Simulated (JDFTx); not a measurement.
# CsI: 7 runs along one coordinate

System: CsI (Pm-3m, 2 atoms in the cell).
Method: Kohn-Sham DFT of a periodic cell, PBEsol, PseudoDojo-SR-PBEsol-0.4.1-standard, no spin polarisation (JDFTx 1.7.0 (patched build)).

The 7 runs differ only in the geometry, by an even scaling of the cell at fixed fractional positions. The structure derives from an entry of the Crystallography Open Database.

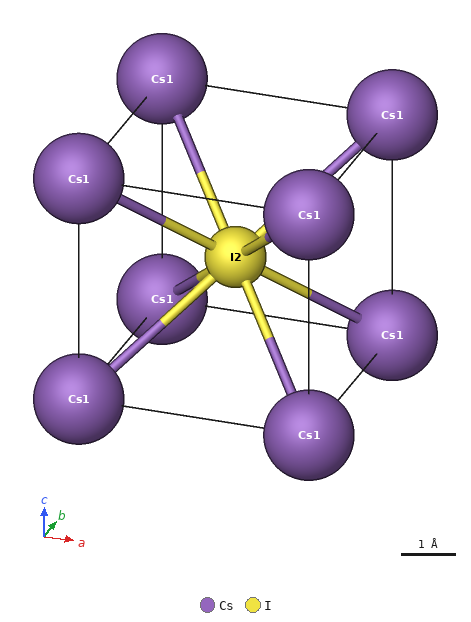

Figure 1. The structure of run 4 (ball-and-stick view of the cell of the calculation, seen at an oblique angle; atoms are numbered from 1 in the order of the input). An atom can appear more than once, as a periodic image.

### Input of run 4
```
lattice \
    8.6298122933     0.0000000000     0.0000000000 \
    0.0000000000     8.6298122933     0.0000000000 \
    0.0000000000     0.0000000000     8.6298122933
coords-type Lattice
ion Cs     0.0000000000     0.0000000000     0.0000000000 1
ion I      0.5000000000     0.5000000000     0.5000000000 1

ion-species pseudo/Cs.upf
ion-species pseudo/I.upf
elec-cutoff 35 280
elec-ex-corr gga-PBEsol
kpoint-folding 6 6 6
elec-smearing Fermi 0.0018374661
elec-n-bands 14
electronic-SCF nIterations 100 energyDiffThreshold 1e-09
electronic-minimize nIterations 30 energyDiffThreshold 1e-7
forces-output-coords Cartesian

dump-name run.$VAR
dump End Ecomponents EigStats BandEigs Kpoints Forces Stress ElecDensity Dtot KEdensity
```

Command:
```bash
jdftx -c 1 -i CsI.in -o CsI.out
```

Lattice vectors (Å) and fractional positions of run 4:
```
   4.566700    0.000000    0.000000
   0.000000    4.566700    0.000000
   0.000000    0.000000    4.566700
Cs  0.000000  0.000000  0.000000
I   0.500000  0.500000  0.500000
```

Run 6 differs from it as follows:
```diff
-    8.6298122933     0.0000000000     0.0000000000 \
-    0.0000000000     8.6298122933     0.0000000000 \
-    0.0000000000     0.0000000000     8.6298122933
+    8.7433754781     0.0000000000     0.0000000000 \
+    0.0000000000     8.7433754781     0.0000000000 \
+    0.0000000000     0.0000000000     8.7433754781
```

### Results, with one run withheld

| run | volume per atom (Å³) | free energy per atom, from the lowest run given (meV) | pressure (GPa) | gap on the mesh (eV) |
| --- | --- | --- | --- | --- |
| 1 | 44.762 | 0.87 | 0.29 | 3.92 |
| 2 | 45.714 | 0.00 | 0.00 | 3.85 |
| 3 | 46.666 | 0.73 | −0.25 | 3.78 |
| 4 | 47.619 | 2.85 | −0.47 | 3.71 |
| 5 | 48.571 | 6.20 | −0.66 | 3.65 |
| 6 | 49.523 | ? | ? | ? |
| 7 | 50.476 | 15.98 | −0.98 | 3.54 |

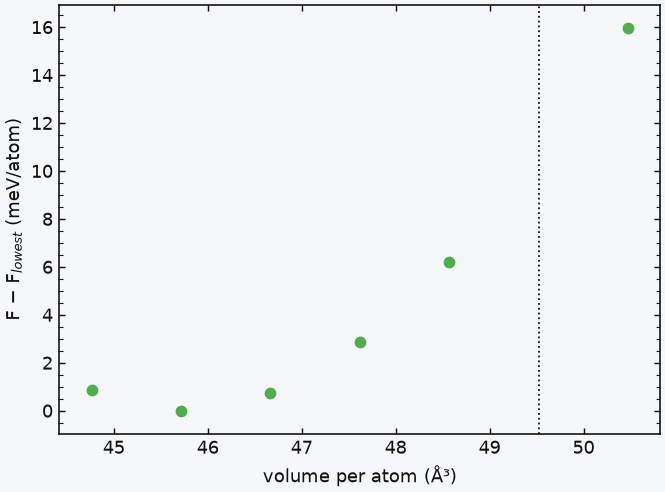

Figure 2. Free energy per atom of the runs given; the dotted line marks run 6.

Estimate the energy of run 6 from the others.

A cubic polynomial in V^(−2/3) (the Birch–Murnaghan form), fitted to the 6 runs given, misses them by under 0.01 meV per atom. With x = V^(−2/3) − 0.07652 Å⁻², it reads F = 1.8581 − 2205.2 x + 6.4527e+05 x² + 5.649e+06 x³ (meV per atom). At run 6 it gives 10.62 meV per atom, and the run itself gives 10.62. The slope of the fit gives a pressure −dF/dV of −0.83 GPa there, and the run prints −0.83 GPa. The fit has its minimum at 45.736 Å³ per atom, where V d²F/dV² gives 12.8 GPa: the bulk modulus at this level, since symmetry fixes the shape and the positions. The gap on the mesh goes, without turning, from 3.92 eV in run 1 to 3.54 eV in run 7; run 6 has 3.59 eV. These are gaps of this functional on this mesh, which can miss the band edges; they aren't the measured gap.

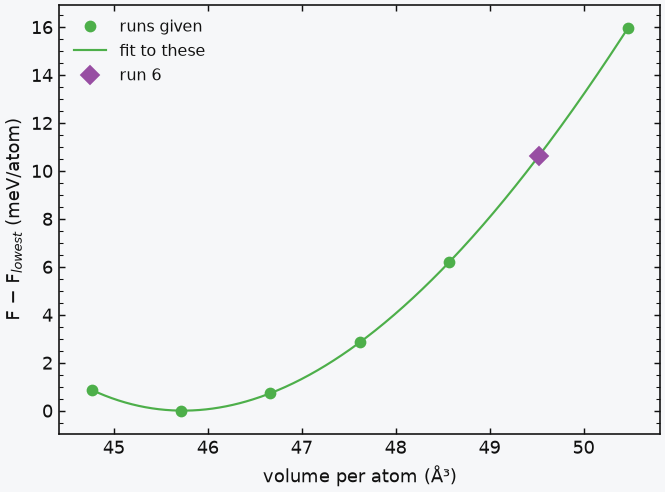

Figure 3. The fit and the withheld run.

### Some lines of the output (run 6)
```
[...]
unit cell volume = 668.401
     Etot =      -32.2329364971133288
        F =      -32.2329364971133288
	HOMO-LUMO gap: +0.132063
	Optical gap  : +0.135499 at state 0 ( [ +0.000000 +0.000000 +0.000000 ] spin 0 )
```

Notes on the run: WARNING: large normalization error in atomic orbital 2s (integral: 0.963582).

Run times: 7 timed runs behind this (PBEsol equation of state; inputs of 2 atoms) needed 87 s to 2 min of wall time each (median 1.7 min), on one thread of Intel Xeon 6975P-C (Granite Rapids). The hosts were shared with other jobs, which can slow a run.
